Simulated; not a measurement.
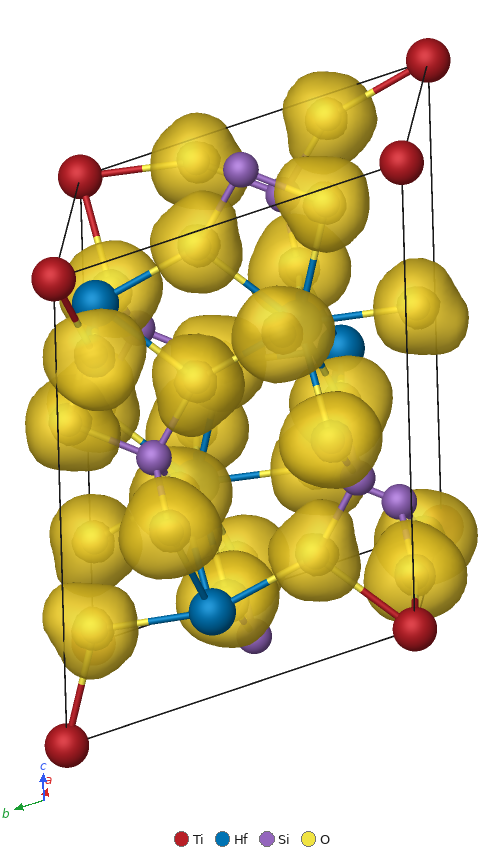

*Hf5TiSi6O24 (cell with a defect). Isosurface of the electron localisation function at 0.7 (yellow), seen at an oblique angle. Only the valence region is drawn (cores and ρ < 0.01 e/Å³ removed). Sticks mark near contacts.*

Computed without spin polarisation.

The calculation used an electronic-structure code, DFT PBEsol, scalar-relativistic, plane waves, PAW.

The calculation's input:

```
crystal:
  lattice:
    - [0.0, 6.5820233878, 0.0]
    - [6.5820233878, 0.0, 0.0]
    - [-3.2910116939, -3.2910116939, -8.9492009201]
  atoms:
    - { symbol: Ti, position: [0.0, 0.0, 0.0] }
    - { symbol: Hf, position: [0.6666666667, 0.6666666667, 0.3333333333] }
    - { symbol: Hf, position: [0.3333333333, 0.3333333333, 0.6666666667] }
    - { symbol: Hf, position: [0.75, 0.25, 0.5] }
    - { symbol: Hf, position: [0.4166666667, 0.9166666667, 0.8333333333] }
    - { symbol: Hf, position: [0.0833333333, 0.5833333333, 0.1666666667] }
    - { symbol: Si, position: [0.25, 0.75, 0.5] }
    - { symbol: Si, position: [0.9166666667, 0.4166666667, 0.8333333333] }
    - { symbol: Si, position: [0.5833333333, 0.0833333333, 0.1666666667] }
    - { symbol: Si, position: [0.1666666667, 0.1666666667, 0.3333333333] }
    - { symbol: Si, position: [0.8333333333, 0.8333333333, 0.6666666667] }
    - { symbol: Si, position: [0.5, 0.5, 1.0] }
    - { symbol: O, position: [0.7091666738, 0.8939583177, 0.7879166354] }
    - { symbol: O, position: [0.3758333405, 0.5606249843, 0.1212499687] }
    - { symbol: O, position: [0.0425000072, 0.227291651, 0.454583302] }
    - { symbol: O, position: [0.3106249843, 0.9954166282, 0.6212499687] }
    - { symbol: O, position: [0.977291651, 0.6620832949, 0.954583302] }
    - { symbol: O, position: [0.6439583177, 0.3287499615, 0.2879166354] }
    - { symbol: O, position: [0.3106249843, 0.6258333405, 0.6212499687] }
    - { symbol: O, position: [0.977291651, 0.2925000072, 0.954583302] }
    - { symbol: O, position: [0.6439583177, 0.9591666738, 0.2879166354] }
    - { symbol: O, position: [0.4120832949, 0.227291651, 0.454583302] }
    - { symbol: O, position: [0.0787499615, 0.8939583177, 0.7879166354] }
    - { symbol: O, position: [0.7454166282, 0.5606249843, 0.1212499687] }
    - { symbol: O, position: [0.772708349, 0.5879167051, 0.545416698] }
    - { symbol: O, position: [0.4393750157, 0.2545833718, 0.8787500313] }
    - { symbol: O, position: [0.1060416823, 0.9212500385, 0.2120833646] }
    - { symbol: O, position: [0.3741666595, 0.6893750157, 0.3787500313] }
    - { symbol: O, position: [0.0408333262, 0.3560416823, 0.7120833646] }
    - { symbol: O, position: [0.7074999928, 0.022708349, 0.045416698] }
    - { symbol: O, position: [0.0045833718, 0.6893750157, 0.3787500313] }
    - { symbol: O, position: [0.6712500385, 0.3560416823, 0.7120833646] }
    - { symbol: O, position: [0.3379167051, 0.022708349, 0.045416698] }
    - { symbol: O, position: [0.1060416823, 0.2908333262, 0.2120833646] }
    - { symbol: O, position: [0.772708349, 0.9574999928, 0.545416698] }
    - { symbol: O, position: [0.4393750157, 0.6241666595, 0.8787500313] }
  host:
    lattice:
      - [-3.2910116939, 3.2910116939, 2.9830669734]
      - [3.2910116939, -3.2910116939, 2.9830669734]
      - [3.2910116939, 3.2910116939, -2.9830669734]
    atoms:
      - { symbol: Hf, position: [0.0, 0.0, 0.0] }
      - { symbol: Hf, position: [0.75, 0.25, 0.5] }
      - { symbol: Si, position: [0.25, 0.75, 0.5] }
      - { symbol: Si, position: [0.5, 0.5, 0.0] }
      - { symbol: O, position: [0.1333334031, 0.318125047, 0.8152083561] }
      - { symbol: O, position: [0.068125047, 0.7529166908, 0.6847916439] }
      - { symbol: O, position: [0.068125047, 0.3833334031, 0.3152083561] }
      - { symbol: O, position: [0.5029166908, 0.318125047, 0.1847916439] }
      - { symbol: O, position: [0.681874953, 0.4970833092, 0.8152083561] }
      - { symbol: O, position: [0.6166665969, 0.931874953, 0.6847916439] }
      - { symbol: O, position: [0.2470833092, 0.931874953, 0.3152083561] }
      - { symbol: O, position: [0.681874953, 0.8666665969, 0.1847916439] }
basis:
  ecutwfc: 420
  xc_grid: 2
kpoints:
  mp_grid: { grid: [2, 2, 2], shift: [0.0, 0.0, 0.0] }
hamiltonian:
  xc: pbesol
scf:
  occupations: { method: gaussian, width: 0.02 }
output:
  forces: true
  stress: false
  eigenvalues: true
  charged_corrections: { defect_position: [0.0, 0.0, 0.0] }
  write_density: true
  write_potential: true
  elf: true
  volumetric_format: npy
relax:
  adjacent_minimum: "off"
  f_tol: 0.03
  max_steps: 40
```

Command:

```sh
dft run input.yaml --threads 8 --pin off --max-ram 16384MiB --backend cpu --events-out ev --progress --plain --runs-dir out
```

The fields are those of the run's last geometry, not of the input's.

Describe the localisation domains.

Answer. The surface consists of 24 regions on O in which the atom's valence shell and bonds are merged, counted in one cell of 36 atoms. Any copies at cell faces, edges or corners count once. Profiles from the grid: Si–O (1.63 Å): the ELF peaks at about 0.85 between the atoms: a polar covalent bond. Ti–O (2.09 Å): the ELF peaks at about 0.85 in the valence shell of O, 0.6 Å from its nucleus, and is about 0.20 at the midpoint: no shared electron pair shows on this line.

Time and hardware: the PBEsol relaxation behind this (36 atoms in its input) took 20 s (wall time) on 8 threads of Arm Neoverse V2, with a peak memory of 1.6 GiB. The machine was shared, and the program was a development build.
